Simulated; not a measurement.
Ga18HN18 (cell with a defect)

Input file:

```
crystal:
  lattice:
    - [-1.0e-10, 5.5743817708, -5.2431684095]
    - [4.8275562239, -2.7871908853, -5.2431684095]
    - [-4.8275562239, -2.7871908854, -5.2431684095]
  atoms:
    - { symbol: Ga, position: [0.9447328234, 0.2780661568, 0.2780661568] }
    - { symbol: Ga, position: [0.2780661568, 0.9447328234, 0.2780661568] }
    - { symbol: Ga, position: [0.9336447285, 0.6094024531, 0.942618494], spin: 0.1 }
    - { symbol: Ga, position: [0.6113994901, 0.6113994901, 0.2780661568] }
    - { symbol: Ga, position: [0.2780661568, 0.2780661568, 0.9447328234] }
    - { symbol: Ga, position: [0.9461337931, 0.9436843979, 0.6091358514], spin: 0.1 }
    - { symbol: Ga, position: [0.6147068862, 0.9375478101, 0.9437443181], spin: 0.1 }
    - { symbol: Ga, position: [0.2780661568, 0.6113994901, 0.6113994901] }
    - { symbol: Ga, position: [0.6113994901, 0.2780661568, 0.6113994901] }
    - { symbol: Ga, position: [0.8998324919, 0.8815440037, 0.2213103674], spin: 0.1 }
    - { symbol: Ga, position: [0.2225106012, 0.5558439345, 0.2225106012] }
    - { symbol: Ga, position: [0.8871372972, 0.223283296, 0.8850086934], spin: 0.1 }
    - { symbol: Ga, position: [0.5558439345, 0.2225106012, 0.2225106012] }
    - { symbol: Ga, position: [0.2141113503, 0.8940272783, 0.8936219585], spin: 0.1 }
    - { symbol: Ga, position: [0.8891772679, 0.5558439345, 0.5558439345] }
    - { symbol: Ga, position: [0.5558439345, 0.5558439345, 0.8891772679] }
    - { symbol: Ga, position: [0.2225106012, 0.2225106012, 0.5558439345] }
    - { symbol: Ga, position: [0.5558439345, 0.8891772679, 0.5558439345] }
    - { symbol: "N", position: [0.8191560655, 0.1524893988, 0.1524893988] }
    - { symbol: "N", position: [0.1524893988, 0.8191560655, 0.1524893988] }
    - { symbol: "N", position: [0.8191560655, 0.4858227321, 0.8191560655] }
    - { symbol: "N", position: [0.4858227321, 0.4858227321, 0.1524893988] }
    - { symbol: "N", position: [0.1524893988, 0.1524893988, 0.8191560655] }
    - { symbol: "N", position: [0.8191560655, 0.8191560655, 0.4858227321] }
    - { symbol: "N", position: [0.4858227321, 0.8191560655, 0.8191560655] }
    - { symbol: "N", position: [0.1524893988, 0.4858227321, 0.4858227321] }
    - { symbol: "N", position: [0.4858227321, 0.1524893988, 0.4858227321] }
    - { symbol: "N", position: [0.0969338432, 0.0969338432, 0.4302671766] }
    - { symbol: "N", position: [0.4302671766, 0.7636005099, 0.4302671766] }
    - { symbol: "N", position: [0.0969338432, 0.4302671766, 0.0969338432] }
    - { symbol: "N", position: [0.7636005099, 0.4302671766, 0.4302671766] }
    - { symbol: "N", position: [0.4302671766, 0.0969338432, 0.0969338432] }
    - { symbol: "N", position: [0.0958700593, 0.7753338029, 0.759312642], spin: 0.1 }
    - { symbol: "N", position: [0.7675903037, 0.768879331, 0.0833185332], spin: 0.1 }
    - { symbol: "N", position: [0.4302671766, 0.4302671766, 0.7636005099] }
    - { symbol: "N", position: [0.7676771498, 0.1008855511, 0.7649600268], spin: 0.1 }
    - { symbol: H, position: [0.9320391667, 0.9294724589, 0.9384157384], spin: 0.1 }
  host:
    lattice:
      - [3.2183708159, 0.0, 0.0]
      - [-1.609185408, 2.7871908854, 0.0]
      - [0.0, 0.0, 5.2431684095]
    atoms:
      - { symbol: Ga, position: [0.6666666667, 0.3333333333, 0.4991348631] }
      - { symbol: Ga, position: [0.3333333333, 0.6666666667, 0.9991348631] }
      - { symbol: "N", position: [0.6666666667, 0.3333333333, 0.8758651369] }
      - { symbol: "N", position: [0.3333333333, 0.6666666667, 0.3758651369] }
basis:
  ecutwfc: 420
  xc_grid: 2
kpoints:
  mp_grid: { grid: [2, 2, 2], shift: [0.5, 0.5, 0.5] }
hamiltonian:
  xc: pbe
scf:
  occupations: { method: gaussian, width: 0.01 }
output:
  forces: true
  stress: false
  eigenvalues: true
  populations: true
  charged_corrections:
    defect_position: [0.93055556, 0.93055556, 0.93055556]
    epsilon: [[10.4928, 0.0, 0.0], [0.0, 10.4928, 0.0], [0.0, 0.0, 11.6882]]
  write_density: true
  write_potential: true
  elf: true
  volumetric_format: npy
magnetization:
  spin_polarized: true
relax:
  adjacent_minimum: "off"
  f_tol: 0.025
  max_steps: 45
```

Launched as:

```sh
dft run input.yaml --threads 4 --pin off --max-ram 10240MiB --backend cpu --events-out ev --progress --plain --runs-dir out
```

The fields are those of the run's last geometry, not of the input's.

Spin-polarised.

Theory: DFT PBE, scalar-relativistic, plane waves, PAW.

> What can the converged valence pseudo-density, electron localisation function and spin density tell about the bonding?

Ga–N (1.96 Å): ρ at the midpoint is about 0.72 e/Å³; the ELF peaks at about 0.85 in the valence shell of N, 0.7 Å from its nucleus, and is about 0.45 at the midpoint.
Ga–H (2.03 Å): the density is about 0.32 e/Å³ at the midpoint; the ELF climbs to about 1 towards the hydrogen.
Ga–N (2.00 Å): the density is about 0.67 e/Å³ at the midpoint; the ELF peaks at about 0.85 in the valence shell of N, 0.7 Å from its nucleus, and is about 0.45 at the midpoint.
The largest spin moments sit on H: +0.5 μB in one cell of 37 atoms, with smaller moments on other sites: N (up to +0.05 μB): with much of the spin spread outside that site. The cell of the calculation (37 atoms) carries 1.0 μB of net spin moment.

> Metal or insulator at this level of theory?

It is gapped, with a Kohn–Sham gap of 1.0 eV on the k-point mesh, an upper bound to the gap of this method.

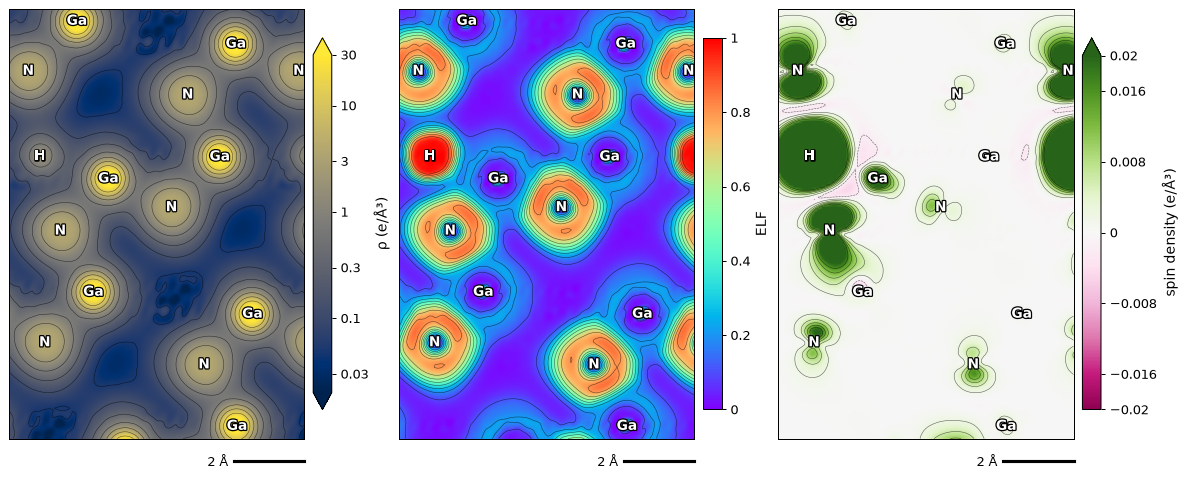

Computed valence pseudo-density, electron localisation function and spin density on the (101̄) plane of the calculation cell, in this order. 

The density is the valence pseudo-density of a PAW calculation; it isn't the true density close to the nuclei.

Time and hardware: the PBE relaxation behind this (37 atoms in its input) took 1.9 min of wall time on 4 threads of Intel Xeon 6975P-C (Granite Rapids), with a peak memory of 2 GiB. The machine was shared, and the program was a development build.
